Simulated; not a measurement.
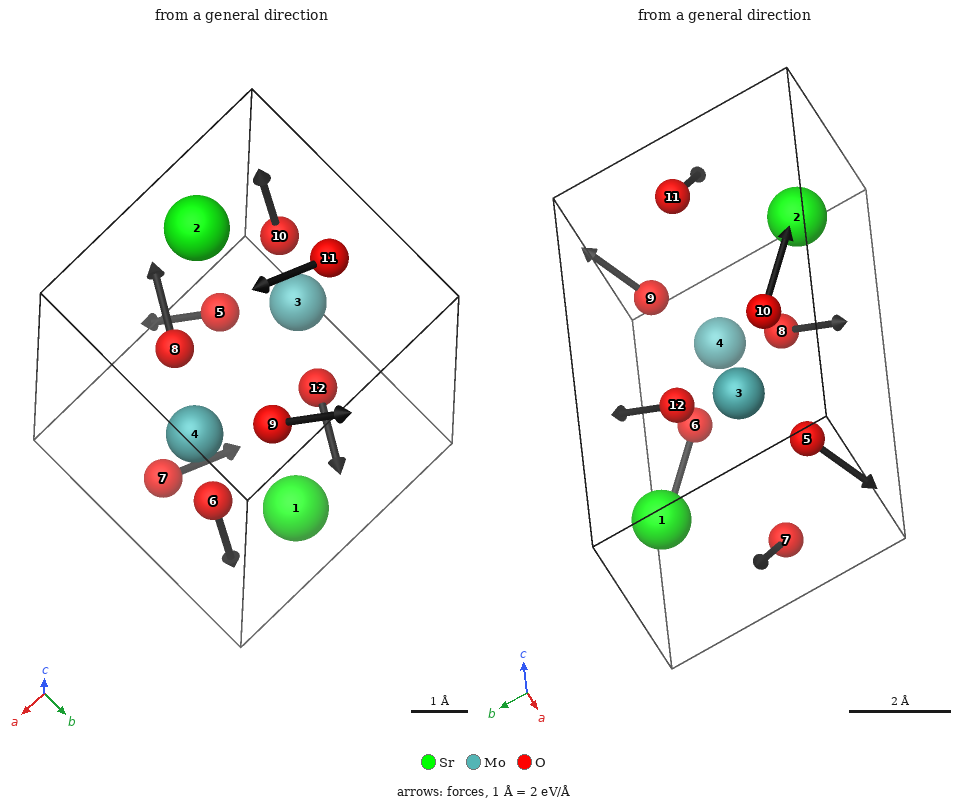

Structure drawing (spheres-only), viewed from two general directions. The cell (the run's own, in a reduced setting) is outlined; an atom on or near a face, edge or corner is repeated at each equivalent position. The arrows are the computed forces on the atoms.

System: SrMoO4. The calculation: DFT, PAW plane waves, r2SCAN, with an energy cutoff of 500 eV, k-points about 0.28 Å⁻¹ apart, cold smearing of 0.11 eV, no spin polarisation.

Q: Do the forces show a relaxed structure?

A: No. The atoms still feel forces of up to about 2.9 eV/Å, far above a usual threshold of 0.01 to 0.03 eV/Å.

Shown is a measured structure from the Crystallography Open Database, scaled to 97.2 % of the listed volume, as it stood before any relaxation. A calculation with the program used it as input.

Time and hardware: the run behind this (12 atoms in its input) took 2.9 min on one thread (processor not recorded). The program was a development build.
